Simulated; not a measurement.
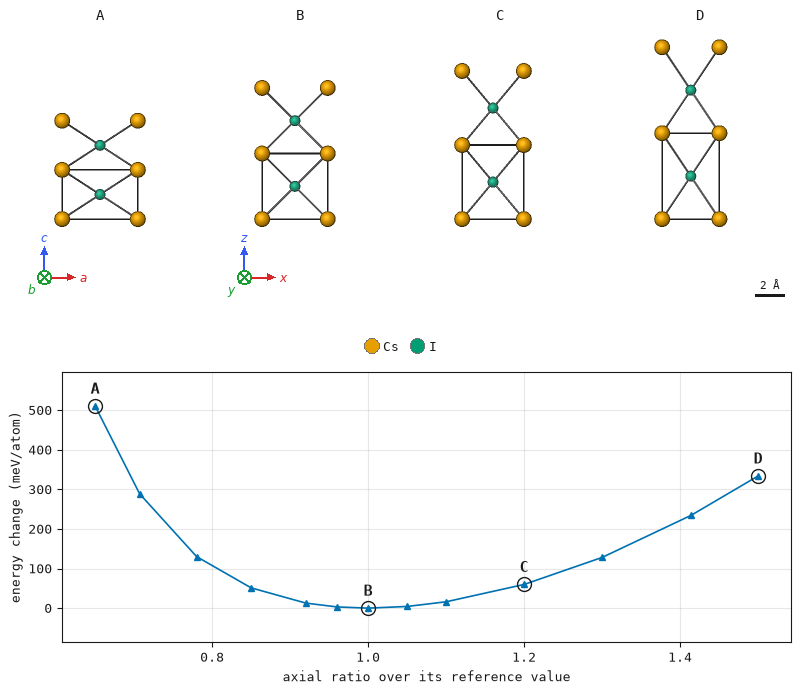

A scan of crystalline CsI (Pm-3m): the ratio of the cell's length along z to its lengths across, counted as 1 for the reference, is changed at fixed volume (a tetragonal or Bain path), with the atoms kept at their fractional coordinates. x, y and z are the Cartesian axes of the input. The lettered frames are marked on the plot. The picture is a ball-and-stick view of the cell of the calculation, repeated 1 × 1 × 2 with one cell outlined, seen along the b axis.

Computed with an electronic-structure code, DFT PBE, scalar-relativistic, plane waves, PAW. (plane-wave cutoff 420 eV; k-point mesh 6 × 6 × 6; occupations gaussian; smearing width 0.05 eV; no spin polarisation). Energies (free energies at the smearing named) are counted from the cell as listed in its source, which wasn't relaxed.

> What does the scan show?

Of the computed points the lowest is at the relative ratio 1.00, 0 meV/atom. The unrelaxed reference is under a pressure of 0.8 GPa. The distortion takes the space group from Pm-3m to P4/mmm. At the relative ratio 1.50 the cell of the drawing goes a 4.567 → 3.989 Å, b 4.567 → 3.989 Å, c 4.567 → 5.984 Å.

Run times: 13 of the runs behind this (PBE single point; inputs of 2 atoms) took 2.5 to 4.9 s of wall time each (median 3.5 s), on one thread of Arm Neoverse V2. Launch command: `dft run input.yaml --threads 1 --pin off --max-ram 2560MiB --backend cpu --events-out ev --progress --plain --runs-dir out`. The hosts were shared with other jobs. The program was a development build.
